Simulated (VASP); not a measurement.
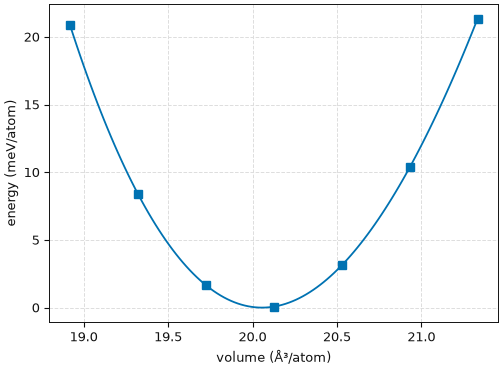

Plotted: energy against volume.

Method: plane-wave DFT, no spin polarisation; energies at scaled volumes of the given cell, shape and fractions fixed, counted from the fit's minimum, third-order Birch-Murnaghan fit (VASP 6.6.1). Level: PBEsol.

> For which of these solids was it computed?
A. Si, P6_3/mmc (No. 194)
B. CdS, F-43m (No. 216)
C. Bi, C2/m (No. 12)

A, Si: energy from 0.07 meV/atom to 21.34 meV/atom, V0 20.06 Å³/atom, B0 93.7 GPa. The others give: Bi, energy from 0.41 meV/atom to 59.19 meV/atom, V0 32.38 Å³/atom, B0 55.5 GPa; CdS, energy from 0.03 meV/atom to 20.78 meV/atom, V0 24.87 Å³/atom, B0 61.2 GPa.

For Bi, limits of the calculation: spin-orbit coupling left out, heavy elements; the atomic fractions, and in a volume scan the shape, are frozen while scaling, which makes layered, chain and framework solids too stiff.

For Si, limits of the calculation: the atomic fractions, and in a volume scan the shape, are frozen while scaling, which makes layered, chain and framework solids too stiff.

Wall times with 2 to 4 atoms in the input: PBEsol single point (3 runs), 14 to 36 s each; PBEsol equation of state (20 runs), 13 s to 4.3 min each. They ran on one MPI rank of various Intel Xeon processors. Launch command: `mpirun -np 1 vasp_std > vasp.out`. This isn't a like-for-like benchmark. The hosts were shared, so the times are rough.
